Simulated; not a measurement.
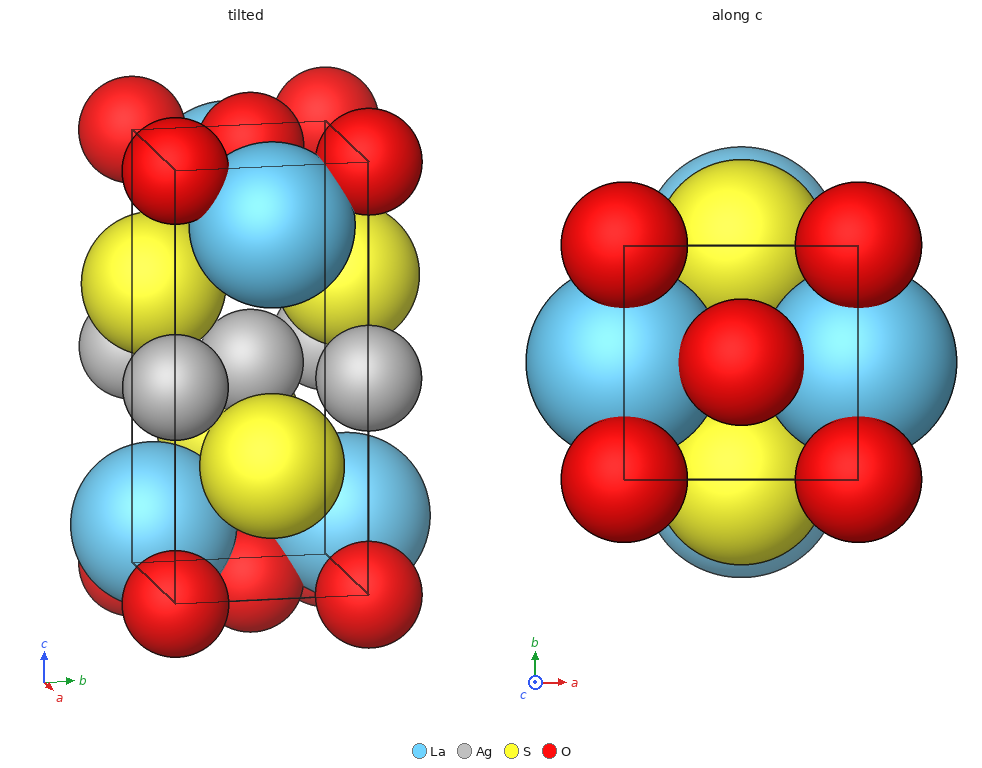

Space-filling drawing of the structure, looking slightly off an axis and along the c axis. Thin lines show the conventional unit cell, with boundary atoms drawn in all their periodic places.

LaAgSO, space group P4/nmm (No. 129), a = 4.068 Å, b = 4.068 Å, c = 9.100 Å, α = 90.00°, β = 90.00°, γ = 90.00°. Starting structure: a structure as deposited in the Crystallography Open Database. Earlier steps of the study may have refined or changed the cell and positions. It was the input of a calculation with the program.

This one geometry was computed with an electronic-structure code (DFT, plane waves, PAW) at five levels of theory: HSE06, PBE, r2SCAN, PBE with spin-orbit coupling and PBE0. It was relaxed beforehand with r2SCAN.

**Which level gives the highest pressure at this volume, and what does that say about its equilibrium volume?**

Highest: PBE (1.1 GPa) and PBE with spin-orbit coupling (1.0 GPa), which points to the largest equilibrium volume. Lowest, with the smallest volume: HSE06 (-0.4 GPa), r2SCAN (0.0 GPa) and PBE0 (-0.4 GPa). Levels within 0.5 GPa of each other can't be told apart.

**How does the band gap change with the level of theory?**

PBE with spin-orbit coupling: a gap of 1.33 eV, direct; PBE: a gap of 1.35 eV, direct; r2SCAN: a gap of 1.77 eV, direct; HSE06: a gap of 2.38 eV, direct; PBE0: a gap of 3.08 eV, direct.

**Collect the results in a table.**

| level | cutoff (eV) | k-mesh of the run's cell | gap (eV) | pressure (GPa) |
| --- | --- | --- | --- | --- |
| HSE06 | 420 | 4×4×2 | 2.38 | -0.4 |
| PBE | 420 | 6×6×4 | 1.35 | 1.1 |
| r2SCAN | 500 | 6×6×4 | 1.77 | 0.0 |
| PBE with spin-orbit coupling | 420 | 6×6×4 | 1.33 | 1.0 |
| PBE0 | 420 | 4×4×2 | 3.08 | -0.4 |

Gaps are taken on the k-mesh, the band path or extra points of each run.

Cost: 5 timed runs behind this (inputs of 8 atoms) took 11 s to 1.8 min of wall time each (median 23 s), on 2 threads of AMD EPYC 7R13 (Zen 3), plus one NVIDIA H100 GPU for 3 of the runs. Of these: PBE band structure, 11 s on 2 threads; r2SCAN single point, 14 s on 2 threads; HSE06 single point, 98 s on one NVIDIA H100 GPU, with 2 threads; PBE0 single point, 1.8 min on one NVIDIA H100 GPU, with 2 threads. Each time covers all that its run computed. The hosts were shared with other jobs. The program was a development build.
